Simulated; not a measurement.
# A series of single points on MgO

System: MgO (P2₁, 8 atoms in the cell).
Method: DFT PBE, scalar-relativistic, plane waves, PAW, PAW set soft_1, no spin polarisation.

The 6 runs differ only in the geometry, by a shift of atoms along one path in a fixed cell. The shift s is measured from run 4: Mg4 moves along the Cartesian direction (0.00, 1.00, 0.00), and Mg1, Mg2, Mg3, O5, O6, O7 and O8 with it in fixed proportion. The structure derives from a Materials Project entry.

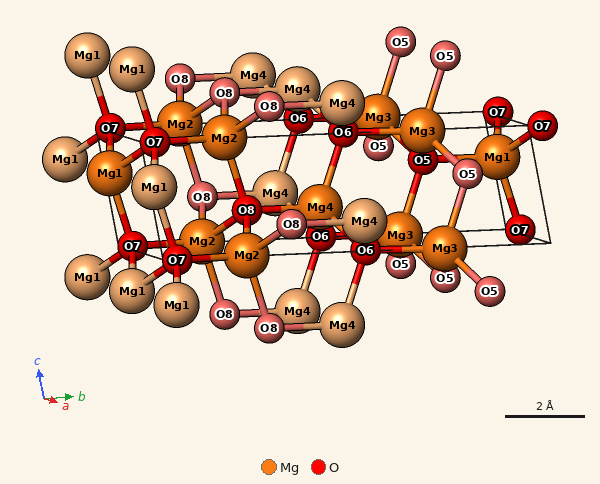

Figure 1. The structure of run 4 (ball-and-stick view of the cell of the calculation, set on other vectors, seen slightly off an axis; neighbours outside the cell are drawn fainter; atoms are numbered from 1 in the order of the input).

**Input of run 4**
```yaml
crystal:
  lattice:
    - [3.2805263433, 0.0, 0.0]
    - [-1.6402631717, 2.8410191511, 0.0]
    - [0.0, 0.0, 10.5138967343]
  atoms:
    - { symbol: Mg, position: [0.2662709241, 0.6666666667, 0.9694906392] }
    - { symbol: Mg, position: [0.046758255, 0.0, 0.2208211786] }
    - { symbol: Mg, position: [-0.046758255, 0.0, 0.7208211786] }
    - { symbol: Mg, position: [0.7337290759, 0.3333333333, 0.4694906392] }
    - { symbol: O, position: [0.2827537478, 0.6666666667, 0.7800420079] }
    - { symbol: O, position: [0.0613491957, 0.0, 0.5296443544] }
    - { symbol: O, position: [-0.0613491957, 0.0, 0.0296443544] }
    - { symbol: O, position: [0.7172462522, 0.3333333333, 0.2800420079] }
basis:
  ecutwfc: 520.0
kpoints:
  mp_grid: { grid: [9, 9, 2] }
hamiltonian:
  xc: pbe
  pseudopotentials: { kind: paw, paw: { folder: soft_1 } }
scf:
  occupations: { method: gaussian, width: 0.05 }
output:
  forces: true
  stress: true
  eigenvalues: true
```

Command:
```bash
dft run input.yaml --threads 2 --pin off --max-ram 4096MiB --backend cpu --events-out ev --progress --plain --runs-dir out
```

Run 2 differs from it as follows:
```diff
-    - { symbol: Mg, position: [0.2662709241, 0.6666666667, 0.9694906392] }
-    - { symbol: Mg, position: [0.046758255, 0.0, 0.2208211786] }
-    - { symbol: Mg, position: [-0.046758255, 0.0, 0.7208211786] }
-    - { symbol: Mg, position: [0.7337290759, 0.3333333333, 0.4694906392] }
-    - { symbol: O, position: [0.2827537478, 0.6666666667, 0.7800420079] }
-    - { symbol: O, position: [0.0613491957, 0.0, 0.5296443544] }
-    - { symbol: O, position: [-0.0613491957, 0.0, 0.0296443544] }
-    - { symbol: O, position: [0.7172462522, 0.3333333333, 0.2800420079] }
+    - { symbol: Mg, position: [0.3049894241, 0.7441036667, 0.9694906392] }
+    - { symbol: Mg, position: [0.0197623639, -0.0539917822, 0.2208211786] }
+    - { symbol: Mg, position: [-0.0197623639, 0.0539917822, 0.7208211786] }
+    - { symbol: Mg, position: [0.6950105759, 0.2558963333, 0.4694906392] }
+    - { symbol: O, position: [0.3119558851, 0.7250709413, 0.7800420079] }
+    - { symbol: O, position: [0.025929221, -0.0708399493, 0.5296443544] }
+    - { symbol: O, position: [-0.025929221, 0.0708399493, 0.0296443544] }
+    - { symbol: O, position: [0.6880441149, 0.2749290587, 0.2800420079] }
```

**Results, with one run withheld**

```csv
run,shift s of Mg4 (Å),"free energy per atom, from the lowest run given (meV)",pressure (GPa),gap on the mesh (eV),force along the path (eV/Å)
1,−0.3300,38.84,−0.87,3.09,1.360
2,−0.2200,?,?,?,?
3,−0.1100,7.59,−0.36,3.27,0.802
4,0.0000,0.00,−0.34,3.32,0.276
5,0.1100,0.70,−0.46,3.33,−0.401
6,0.3300,33.63,−0.95,3.12,−2.014
```

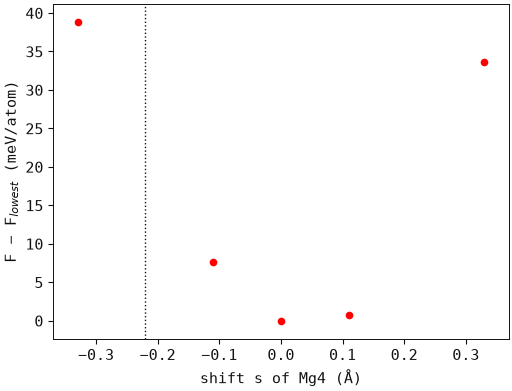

Figure 2. Free energy per atom of the runs given; the dotted line marks run 2.

Fit the runs given and predict run 2.

A cubic polynomial in the coordinate, fitted to the 5 runs given, misses them by at most 0.08 meV per atom. With x = s − 0.0000, it reads F = 0.081524 − 34.246 x + 332.03 x² + 241.99 x³ (meV per atom). At run 2 it gives 21.11 meV per atom, and the run itself gives 21.29. The slope of the fit gives a force −dF/ds of 1.162 eV/Å along the path (summed over the atoms that move), and the printed forces give 1.164 eV/Å. The fit has its minimum at s = 0.0490 Å. The gap on the mesh lies between 3.09 eV (run 1) and 3.33 eV (run 5); run 2 has 3.18 eV. These are gaps of this functional on this mesh, which can miss the band edges; they aren't the measured gap.

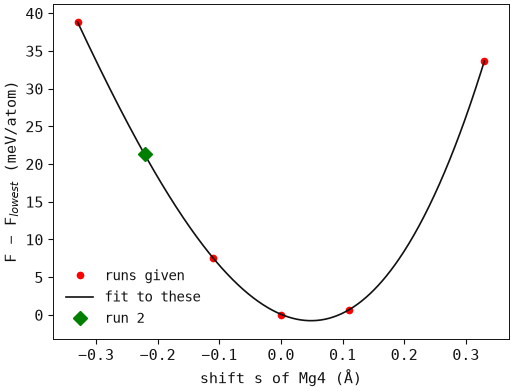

Figure 3. The fit and the withheld run.

**Output, shortened to warnings, some set-up lines, iterations and results (run 2)**
```
Basis set: ecut = 520 eV, 2607 PW (Γ), exchange–correlation on 50×50×160 points (8 copies of the dense FFT grid, shifted against one another)
Symmetry: 2 space group operations
k-points: 82 of 162
Initial density: superposition of atomic densities (chi_scale 0.1, normalization cell, long waves kept (reshape's long-wave potential 0.00 eV rms))
[...]
SCF iter   1: F=—  HF=-9976.130870 eV  |F-HF|=—  |Δ(HF+E_count)|=         —  Δρ=6.84e-2  dr2=3.73e0  ethr=3.10e-3  ⟨swp⟩=6.4  Hψ=14844  notcnv=0  defer=5
SCF iter   2: F=—  HF=-9975.591603 eV  |F-HF|=—  |Δ(HF+E_count)|=   5.39e-1  Δρ=3.59e-2  dr2=1.25e0  ethr=3.10e-3  ⟨swp⟩=2.4  Hψ=6230  notcnv=0  defer=310
SCF iter   3: F=—  HF=-9975.557019 eV  |F-HF|=—  |Δ(HF+E_count)|=   3.46e-2  Δρ=6.22e-3  dr2=5.13e-2  ethr=1.96e-3  ⟨swp⟩=3.0  Hψ=5564  notcnv=0  defer=310
SCF iter   4: F=—  HF=-9975.571231 eV  |F-HF|=—  |Δ(HF+E_count)|=   1.42e-2  Δρ=1.58e-3  dr2=1.77e-3  ethr=8.01e-5  ⟨swp⟩=2.1  Hψ=4394  notcnv=0  defer=310
SCF iter   5: F=—  HF=-9975.573920 eV  |F-HF|=—  |Δ(HF+E_count)|=   2.69e-3  Δρ=4.20e-4  dr2=7.59e-5  ethr=2.77e-6  ⟨swp⟩=2.0  Hψ=5568  notcnv=0  defer=146
SCF iter   6: F=—  HF=-9975.574051 eV  |F-HF|=—  |Δ(HF+E_count)|=   1.31e-4  Δρ=1.01e-4  dr2=5.39e-6  ethr=1.19e-7  ⟨swp⟩=2.0  Hψ=5576  notcnv=0  defer=146
SCF iter   7: F=—  HF=-9975.574064 eV  |F-HF|=—  |Δ(HF+E_count)|=   1.27e-5  Δρ=3.16e-5  dr2=4.08e-7  ethr=8.41e-9  ⟨swp⟩=2.0  Hψ=5594  notcnv=0  defer=146
SCF iter   8: F=-9975.574064 eV  HF=-9975.574064 eV  |F-HF|=1.46e-8  |Δ(HF+E_count)|=   9.48e-8  Δρ=3.97e-6  dr2=1.48e-8  ethr=1.56e-10  ⟨swp⟩=9.9  Hψ=14530  notcnv=0
SCF 1 converged in 8 iterations: F = -9975.574064 eV  dr2 = 1.48e-8
SCF converged after 8 iterations
Free energy (F): -9975.574064 eV
Harris-Foulkes:  -9975.574064 eV  (|F-HF|=1.46e-8)
Internal energy: -9975.574064 eV  (E = F + TS)
E sigma→0 (E₀):  -9975.574064 eV
Fermi energy:    6.249464 eV
--- Per-component energies (eV) ---
  E_band       = -1365.628954
  E_kinetic    = 963.996275
  E_local      = -7887.780426  (includes V_loc(G=0)·N_el)
  E_nonlocal   = 988.553853
  E_hartree    = 2711.066799
  E_xc         = -398.526263
  E_vxc        = -510.089905  (∫ρ·V_xc dr)
  E_paw        = -1852.829622  (= ΣΔE_a)
  E_vpaw       = -342.441603  (= ΣTr[D̂ρ^β])
  E_aug_tail   = 0.000908  (compensation charges beyond the density's cutoff)
  E_ewald      = -4500.055588
  E_smearing   = -0.000000  (= −TS)
  E_closure    = 0.000000  (closes the sum)
  Σ components = -9975.574064   (vs F -9975.574064, Δ=0.00e0)
--- Forces (eV/Å), atoms counted from 1 ---
  atom   1  Mg     0.33514690    -0.24162401    -0.15936606
  atom   2  Mg    -0.23114187     0.16868737    -0.10043364
  atom   3  Mg     0.23114187    -0.16868737    -0.10043364
  atom   4  Mg    -0.33514690     0.24162401    -0.15936606
  atom   5  O      0.20437295    -0.11603955     0.06956825
  atom   6  O     -0.21801250     0.14780047     0.19028451
  atom   7  O      0.21801250    -0.14780047     0.19028451
  atom   8  O     -0.20437295     0.11603955     0.06956825
  max |Σ_I F_I| component: 1.06e-4 eV/Å
--- Stress (GPa, compression-positive) ---
        0.949396      -1.098251       0.000000
       -1.098246      -2.952493       0.000000
        0.000000       0.000000       0.369613
  P = ⅓ Tr σ = -0.5445 GPa (-5.445 kbar)
```

Time and hardware: 6 timed runs behind this (PBE single point; inputs of 8 atoms) took 32 to 35 s of wall time each (median 32 s), on 2 threads of Arm Neoverse N1. The hosts were shared with other jobs. The program was a development build.
